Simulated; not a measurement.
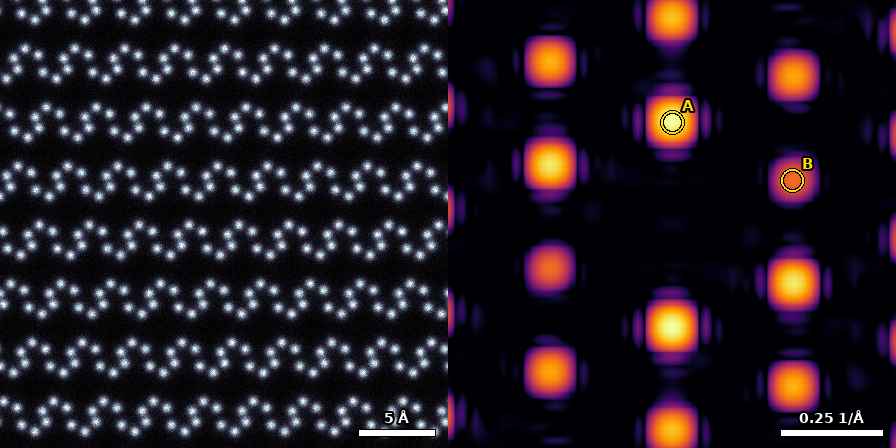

Z-contrast image of S (R-3, No. 148) along [100]. Simulation: incoherent imaging, intensity Z^1.8 per atom, probe width 0.50 Å, thin sample. The probe carries 25 % of its weight in a tail 2.5 times as wide. Shot noise was added. Atomic positions: coordinates from a relaxation with the program, DFT PBEsol, scalar-relativistic, plane waves, PAW.

The right panel is the modulus of the image's Fourier transform on a logarithmic scale.

a = 10.420 Å, b = 10.420 Å, c = 4.375 Å, α = 90.00°, β = 90.00°, γ = 120.00°

Index the marked spots and give their plane spacings (the zone axis points at the viewer; indices equivalent by symmetry, or all signs reversed, are as good).

A: (0 1 -1), d = 3.94 Å; B: (0 -2 -1), d = 3.14 Å. A and B enclose 70°, and every spot obeys the zone law hu + kv + lw = 0 for [100].

Timing: the PBEsol cell relaxation behind this (6 atoms in its input) took 54 s (wall time) on one thread (processor not recorded). The program was a development build.
